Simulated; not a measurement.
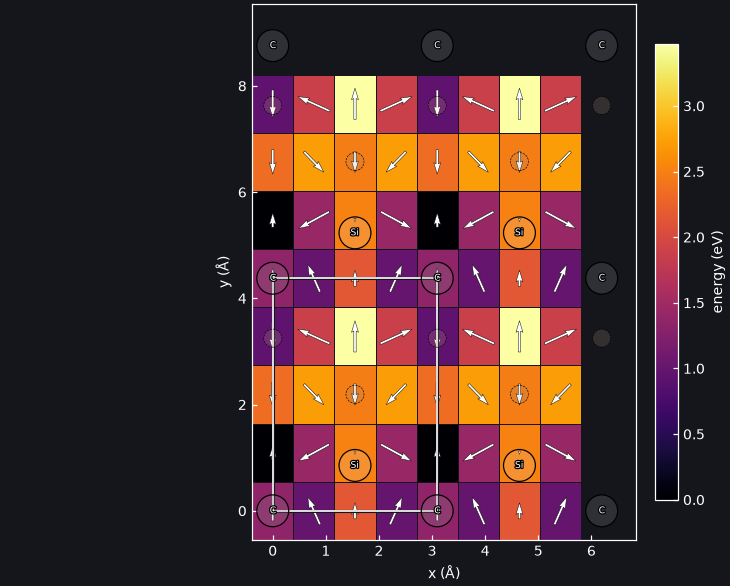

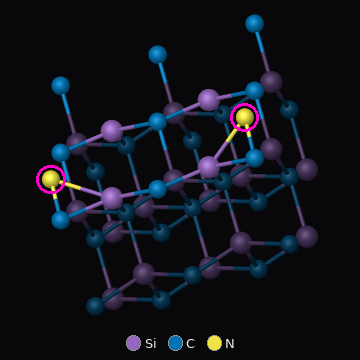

Energy landscape of N on a SiC(110) slab cut from the F-43m phase, its upper half relaxed before the scan (32 atoms of substrate and one adsorbate in a 2 × 2 cell). 
- N is moved over the surface cell; relaxed at each place: the height of the adsorbate's atoms; substrate rigid; the origin of the map has the adsorbate above C29.
- Places are given modulo a cell vector. The map is drawn in real space over the plane of the surface.
- The scan uses a 4 × 4 grid; 12 points were computed and 4 follow by symmetry.
- Places are given in fractions of the 1 × 1 surface cell.
- Energies are in eV, from the lowest grid point.
- Energies and slopes of some neighbouring points disagree (a jump in structure or state, or too coarse a mesh). The magnetic moment jumps between some neighbouring points.
- Level of theory: DFT PBE, scalar-relativistic, plane waves, PAW. Settings: cutoff 420 eV, k-mesh 5×3×1, gaussian smearing 0.05 eV, spin-polarised.

The picture shows one coloured cell a grid point, arrows along the force (downhill), their lengths compressed, labelled circles for the atoms of the top layer and small ones for the second layer, the outline of one cell of the 2 × 2 shown. The second picture is the structure at the lowest point; rings mark the moved atoms.

**Summarise what can be read from the map.**

The lowest grid point is at (0/4, 1/4) of the cell vectors [nearest 1 C at 1.40 Å]. The highest grid point, (2/4, 3/4) of the cell vectors [nearest 2 C at 2.15 Å], lies 3.47 eV above the lowest. At the lowest point the adsorbate has 1 C at 1.40 Å as nearest neighbours, at the highest 2 C at 2.15 Å. Its relaxed height above the top atom is 0.87 Å at the lowest and 1.02 Å at the highest point.

The input of one point:

```yaml
crystal:
  lattice:
    - [6.1934779671, 0.0, 0.0]
    - [0.0, 8.7589005393, 0.0]
    - [0.0, 0.0, 20.1332068073]
  atoms:
    - { symbol: Si, position: [0.25, 0.25, 0.1986767453] }
    - { symbol: Si, position: [0.25, 0.75, 0.1986767453] }
    - { symbol: Si, position: [0.75, 0.25, 0.1986767453] }
    - { symbol: Si, position: [0.75, 0.75, 0.1986767453] }
    - { symbol: C, position: [0.0, 0.125, 0.1986767453] }
    - { symbol: C, position: [0.0, 0.625, 0.1986767453] }
    - { symbol: C, position: [0.5, 0.125, 0.1986767453] }
    - { symbol: C, position: [0.5, 0.625, 0.1986767453] }
    - { symbol: Si, position: [0.0, 0.0, 0.275582998] }
    - { symbol: Si, position: [0.0, 0.5, 0.275582998] }
    - { symbol: Si, position: [0.5, 0.0, 0.275582998] }
    - { symbol: Si, position: [0.5, 0.5, 0.275582998] }
    - { symbol: C, position: [0.25, 0.375, 0.275582998] }
    - { symbol: C, position: [0.25, 0.875, 0.275582998] }
    - { symbol: C, position: [0.75, 0.375, 0.275582998] }
    - { symbol: C, position: [0.75, 0.875, 0.275582998] }
    - { symbol: Si, position: [0.25, 0.2485700023, 0.3554907354] }
    - { symbol: Si, position: [0.25, 0.7485700023, 0.3554907354] }
    - { symbol: Si, position: [0.75, 0.2485700023, 0.3554907354] }
    - { symbol: Si, position: [0.75, 0.7485700023, 0.3554907354] }
    - { symbol: C, position: [0.0, 0.1279711938, 0.3541649035] }
    - { symbol: C, position: [0.0, 0.6279711938, 0.3541649035] }
    - { symbol: C, position: [0.5, 0.1279711938, 0.3541649035] }
    - { symbol: C, position: [0.5, 0.6279711938, 0.3541649035] }
    - { symbol: Si, position: [0.0, 0.9749451852, 0.4168952497] }
    - { symbol: Si, position: [0.0, 0.4749451852, 0.4168952497] }
    - { symbol: Si, position: [0.5, 0.9749451852, 0.4168952497] }
    - { symbol: Si, position: [0.5, 0.4749451852, 0.4168952497] }
    - { symbol: C, position: [0.25, 0.3773689723, 0.4288043574] }
    - { symbol: C, position: [0.25, 0.8773689723, 0.4288043574] }
    - { symbol: C, position: [0.75, 0.3773689723, 0.4288043574] }
    - { symbol: C, position: [0.75, 0.8773689723, 0.4288043574] }
    - { symbol: "N", position: [0.25, 0.5023689723, 0.4740561207], spin: 3.0 }
basis:
  ecutwfc: 420
kpoints:
  mp_grid: { grid: [5, 3, 1] }
hamiltonian:
  xc: pbe
  pseudopotentials: { kind: paw, paw: { folder: soft_1 } }
scf:
  occupations: { method: gaussian, width: 0.05 }
output:
  forces: true
  eigenvalues: true
  populations: true
magnetization:
  spin_polarized: true
relax:
  adjacent_minimum: "off"
  f_tol: 0.025
  max_steps: 16
  constraints:
    - { sites: [0, 1, 2, 3, 4, 5, 6, 7, 8, 9, 10, 11, 12, 13, 14, 15, 16, 17, 18, 19, 20, 21, 22, 23, 24, 25, 26, 27, 28, 29, 30, 31] }
    - { sites: [32], fix: xy }
efield:
  axis: 3
  dipole_correction: true
  ramp_width: 0.04
```

Time for the 12 points that were run: 76 min on 4 threads of Arm Neoverse V1, with other jobs on the host.
